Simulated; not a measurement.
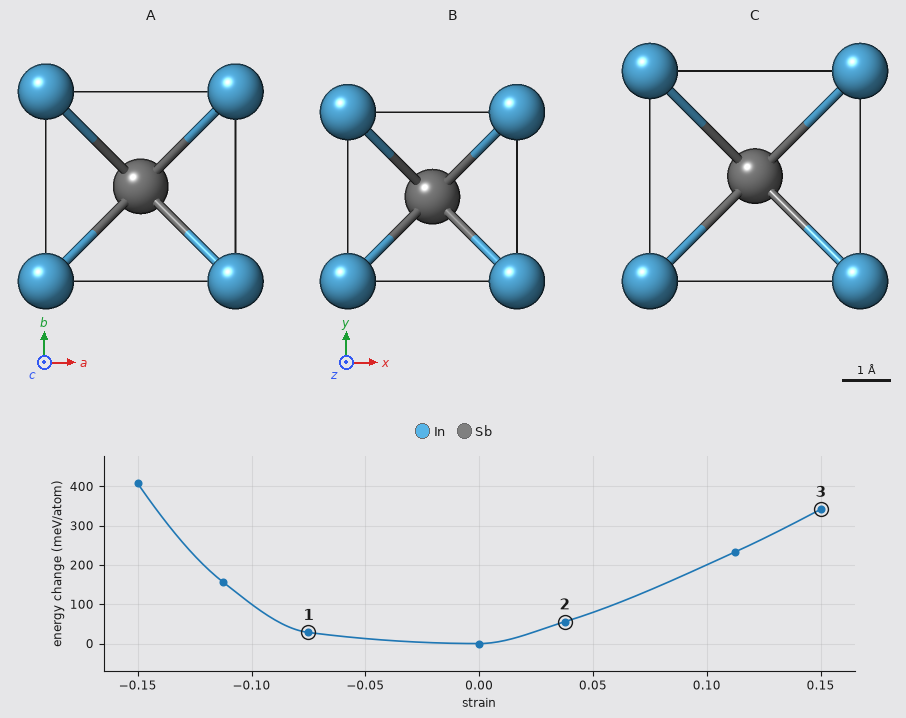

A scan of crystalline InSb (Pm-3m): the cell is strained equally along x and y, with the atoms kept at their fractional coordinates. x, y and z are the Cartesian axes of the input. The frames are shuffled; the numbered points of the plot belong to them. Style: ball-and-stick. Shown: the cell of the calculation, along the c axis.

Computed with DFT PBEsol, scalar-relativistic, plane waves, PAW. Settings: plane-wave cutoff 420 eV; k-point mesh 12 × 12 × 12; occupations gaussian; smearing width 0.15 eV; no spin polarisation. Energies (free energies at the smearing named) are counted from the cell as listed in its source, which wasn't relaxed.

> Which frame belongs to which numbered point?

Point 1 is frame B (the strain −0.075, 28 meV/atom); 2 is frame A (the strain 0.0375, 55 meV/atom); 3 is frame C (the strain 0.15, 342 meV/atom). The lowest computed point lies at the strain 0.00 (0 meV/atom). At the ends of the scan the energy is 408 meV/atom (−0.15) and 342 meV/atom (0.15). The unrelaxed reference is under a pressure of −3.0 GPa, which tilts the curve. The distortion takes the space group from Pm-3m to P4/mmm. At the strain −0.15 the cell of the drawing goes a 3.808 → 3.237 Å, b 3.808 → 3.237 Å.

Time and hardware: 7 of the runs behind this (PBEsol single point; inputs of 2 atoms) took 2.5 to 5.1 s of wall time each (median 3.8 s), on one thread (processor not recorded). The program was a development build.
